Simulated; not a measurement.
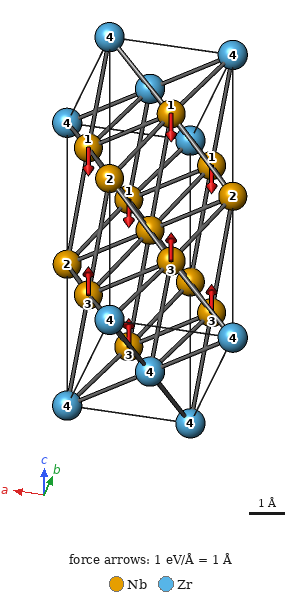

A changed version of a symmetric starting cell of ZrNb3 (made from another compound by putting Zr in place of Pd), with the computed forces as red arrows. Besides, all lengths are scaled by +4.2 % (volume +13.2 %). The picture is a ball-and-stick view of the conventional cell (2 times the calculation's cell), seen from a free direction. Lengths and directions refer to the drawn axes.

Theory: DFT PBEsol, scalar-relativistic, plane waves, PAW. Set-up: plane-wave cutoff 420 eV; k-point mesh 14 × 14 × 6; occupations gaussian; smearing width 0.1 eV; no spin polarisation.

> Describe the distortion and the response.

The atoms keep their fractional coordinates. No relaxation follows. The starting cell wasn't computed here and needn't be at equilibrium, so the pressure needn't be due to the change alone. The pressure is −18.0 GPa (not all of it need come from the change, since the unchanged cell can be under pressure at this level too). The principal stresses (compression positive) are −16.2 GPa along c, −17.3 GPa along b, −20.5 GPa along a. The largest forces, 1 eV/Å, act on Nb1 and Nb3; on Nb1 it points along −c. Among the bonded contacts that change: Nb–Nb 3.350 → 3.492 Å, Nb–Zr 3.213 → 3.349 Å, Nb–Nb 3.023 → 3.151 Å, Nb–Nb 2.904 → 3.027 Å. The space group stays Cmmm (No. 65).

Cost: the PBEsol single point behind this (4 atoms in its input) took 59 s of wall time on one thread (processor not recorded). Command: `dft run input.yaml --threads 1 --pin off --max-ram 1331MiB --backend cpu --events-out ev --progress --plain --runs-dir out`. The program was a development build.
